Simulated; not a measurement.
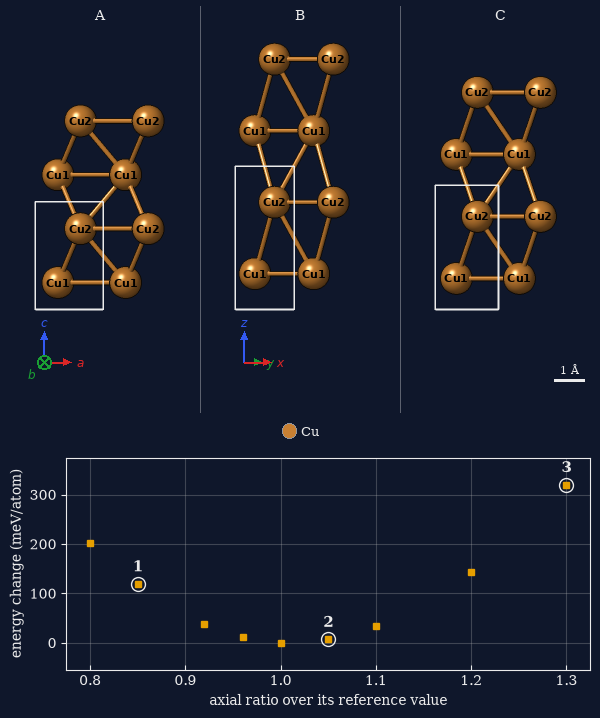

A scan of solid Cu (P6_3/mmc): the ratio of the cell's length along z to its lengths across, counted as 1 for the reference, is changed at fixed volume (a c/a path), with the atoms kept at their fractional coordinates. x, y and z are the Cartesian axes of the input. The frames are shuffled; the numbered points of the plot belong to them. A ball-and-stick model of the cell of the calculation, repeated 2 × 2 × 2 with one cell outlined, seen along the b axis.

These are results of an electronic-structure code, DFT PBE, scalar-relativistic, plane waves, PAW, not measurements. Settings: plane-wave cutoff 420 eV; k-point mesh 24 × 24 × 14; occupations cold; smearing width 0.2 eV; no spin polarisation. Energies (free energies at the smearing named) are counted from the cell as listed in its source, which wasn't relaxed.

> Match the frames to the points.

Point 1 is frame A (the relative ratio 0.85, 119 meV/atom); 2 is frame C (the relative ratio 1.05, 7 meV/atom); 3 is frame B (the relative ratio 1.30, 320 meV/atom). The lowest computed point lies at the relative ratio 1.00 (0 meV/atom). The unrelaxed reference is under a pressure of 7.2 GPa. The distortion keeps the space group P6_3/mmc. At the relative ratio 1.30 the cell of the drawing goes a 2.534 → 2.322 Å, b 2.534 → 2.322 Å, c 4.113 → 4.899 Å.

Time and hardware: 9 of the runs behind this (PBE single point; inputs of 2 atoms) took 8.4 to 12 s of wall time each (median 10 s), on one thread of Intel Xeon at 2.7 GHz. Launch command: `dft run input.yaml --threads 1 --pin off --max-ram 2560MiB --backend cpu --events-out ev --progress --plain --runs-dir out`. The hosts were shared with other jobs. The program was a development build.
